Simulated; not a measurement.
TaSb2

```
Sb Ta
1.0
    10.46171    0.00000    0.00010
     0.00000    3.75677    0.00000
    -4.32260    0.00000    7.30631
Sb Ta
8 4
Cartesian
  -0.7522 0.0000 3.9112
  4.4786 1.8784 3.9112
  1.6605 1.8784 3.3952
  6.8913 0.0000 3.3953
  3.7612 0.0000 0.8015
  8.9921 1.8784 0.8016
  -2.8530 1.8784 6.5048
  2.3779 0.0000 6.5049
  0.1542 1.8784 5.9305
  5.3851 0.0000 5.9305
  0.7540 0.0000 1.3759
  5.9849 1.8784 1.3759
```

Space group C2/m; a structure from a database of computed crystals, not necessarily the ambient phase; started from the TaSb2 prototype, which need not be the ambient phase; changed on purpose from its base cell (volume × 1.040); computed pressure about −4 GPa in this cell.

Theory: DFT PBE, scalar-relativistic, plane waves, PAW.

### Predict the valence pseudo-density and electron localisation function between the atoms.

Ta–Sb (2.95 Å): the density is about 0.33 e/Å³ at the midpoint; the ELF peaks at about 0.70 between the atoms.

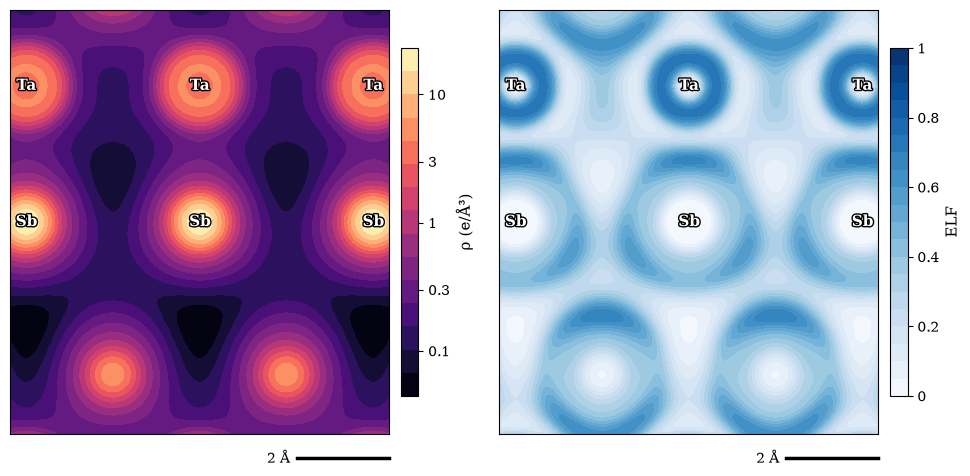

Computed valence pseudo-density and electron localisation function on the (100) plane of the conventional cell, in this order. Atoms just off the plane (Sb, 0.5 Å away) can leave unmarked features too.

The density is the valence pseudo-density of a PAW calculation; it isn't the true density close to the nuclei.

The PBE fixed-volume relaxation behind this (6 atoms in its input) took 31 s of wall time on 4 threads of Arm Neoverse V2, with a peak memory of 0.81 GiB. Launch command: `dft run input.yaml --threads 4 --pin off --max-ram 7168MiB --backend cpu --events-out ev --progress --plain --runs-dir out`. The host was shared with other jobs. The program was a development build.
